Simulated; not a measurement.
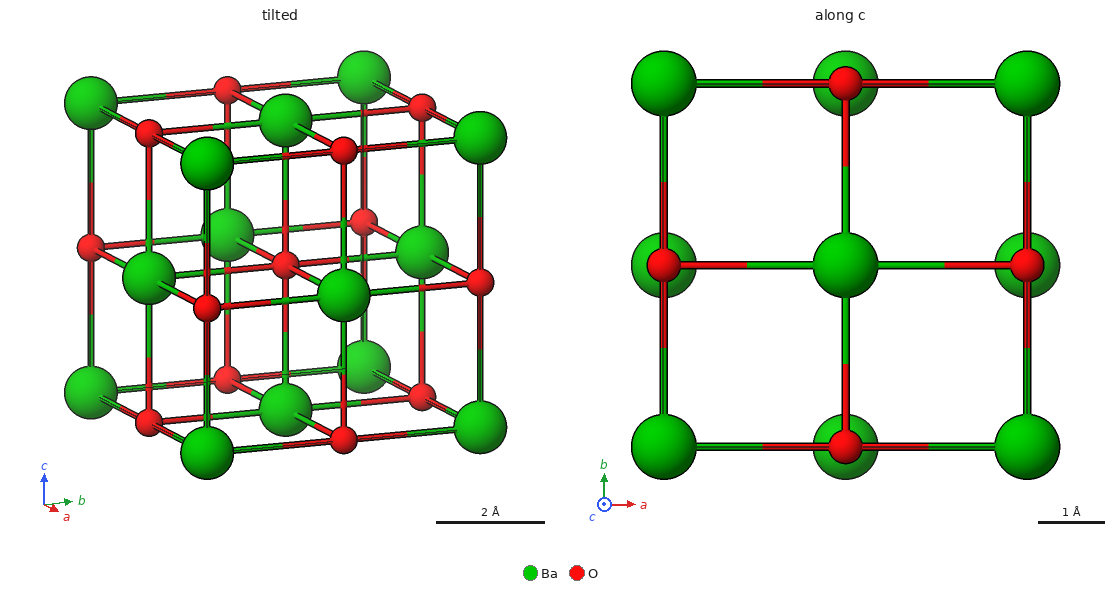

Shown here is a ball-and-stick view of the crystal, taken slightly off an axis and along the c axis. Atoms at the boundary of the conventional unit cell (the box) are drawn once for each face, edge or corner they touch. Cell: a = 5.53 Å, b = 5.53 Å, c = 5.53 Å, α = 90.00°, β = 90.00°, γ = 90.00°.

About the cell: it is a structure as deposited in the Crystallography Open Database, scaled to 100.4 % of the listed volume, and it is unrelaxed. It was the input of a calculation with the program.

What can be read from this drawing?

Chemical formula BaO. It is face-centred cubic, space group Fm-3m (No. 225). The structure type is rock salt (NaCl type). In the cell are 4 Ba, 4 O, which makes 4 formula units. Ba bonds to six O in an octahedral arrangement at about 2.8 Å. Each O atom is coordinated by six Ba in an octahedral arrangement at about 2.8 Å. The bonds build a three-dimensional framework.

Setup: DFT, PAW plane waves, r2SCAN; E_cut = 500 eV, k-points about 0.25 Å⁻¹ apart, cold smearing of 0.057 eV, no spin polarisation.

Is the electronic structure metallic or gapped?

A semiconductor at this level, with a gap of 2.35 eV on the k-mesh.

List the Bader charges.

Ba +1.48 e; O -1.48 e.

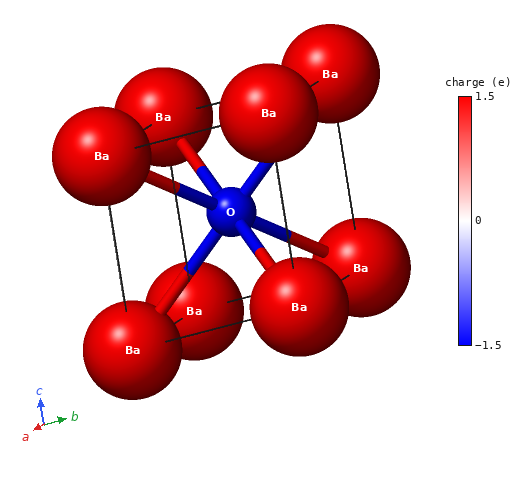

The atoms coloured by those charges. The run's cell of 2 atoms is drawn, so axes and origin can differ from the first picture.

Can this geometry be taken as optimised?

No. All forces vanish to within 0.01 eV/Å. The pressure is 0.6 GPa, so the cell would expand.

Timing: the run behind this (2 atoms in its input) took 8.9 s (wall time) on one thread (processor not recorded). The program was a development build.
